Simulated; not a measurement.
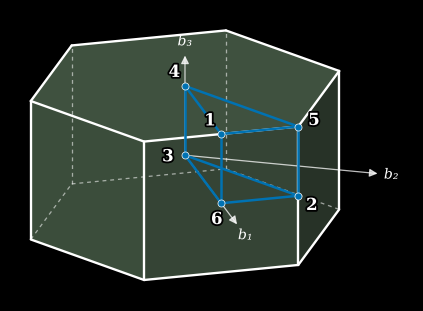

The first Brillouin zone of a primitive hexagonal lattice (hP; extended symbol hP2) is drawn with its special points numbered. Crystal: Rb, coordinates from a relaxation with the program, DFT PBE, scalar-relativistic, plane waves, PAW; the starting structure was generated, so it need not be a known form of this composition. The drawing is computed from the coordinates (standard cell, symmetry found to 0.002 Å).

a = 5.073 Å, b = 5.073 Å, c = 8.193 Å, α = 90.00°, β = 90.00°, γ = 120.00°.

Labels and path follow the convention of Hinuma et al. (2017), as computed by seekpath; the arrows show the directions of the reciprocal primitive vectors b₁, b₂, b₃, in which coordinates are given.

Q: Give the label and coordinates of each numbered point.

A:
| no. | label | coordinates |
| --- | --- | --- |
| 1 | L | (1/2, 0, 1/2) |
| 2 | K | (1/3, 1/3, 0) |
| 3 | Γ | (0, 0, 0) |
| 4 | A | (0, 0, 1/2) |
| 5 | H | (1/3, 1/3, 1/2) |
| 6 | M | (1/2, 0, 0) |

The PBE cell relaxation behind this (2 atoms in its input) took 25 s of wall time on 2 threads (processor not recorded). The program was a development build.
